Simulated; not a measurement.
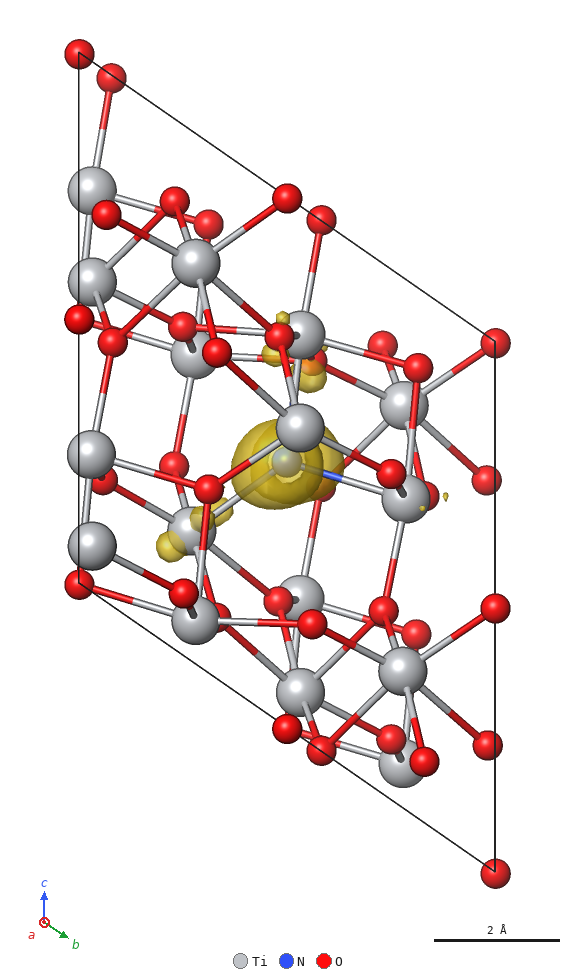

*N on an oxygen site in TiO2 (48-site supercell, relaxed). Density of the Kohn–Sham states between +0.45 and +0.62 eV from the Fermi level (set midway between the highest filled and lowest empty level), scaled to one electron: yellow surface at 0.05 1/Å³, in the supercell (defect at the centre) seen along the a axis.*

Host space group Pbcn; k mesh 2×2×2, Gaussian smearing of 0.05 eV; spin-polarised. Periodic copies of the defect are only 8.7 Å apart, so its states may overlap. The defect started at one place with small seeded moments; other sites and spin states weren't tried.

The calculation used DFT PBE, scalar-relativistic, plane waves, PAW.

In a PAW calculation such maps are meaningful between the atoms, not at the nuclei.

Describe this state.

The state is localised: about 85 % of it stands above the even share that like atoms far from the site hold, and about 65 % lies on the four atoms within 2.1 Å of the site, out of 48. The largest shares are on the N atom at the site (50 %) and one Ti atom 2.0 Å from the site (under 10 %). Shares are sums over atomic cells sized by the Bader volumes. Projected on a minimal set of atomic orbitals, a measure other than the cells, its character is N 2p (50 %), Ti 3d (25 %) and O 2p (25 %). The window holds 1 spin-orbital, empty, all of one spin. The perfect supercell's gap on this k mesh is 2.5 eV (semilocal functionals narrow gaps, and a coarse mesh can miss the band edges).

Run times: 100 s (state densities), 8.1 s (perfect supercell) and 4.4 min (neutral defect), on 4 threads of Intel(R) Xeon(R) Platinum 8259CL CPU @ 2.50GHz (Skylake/Cascade Lake), with other jobs on the host.
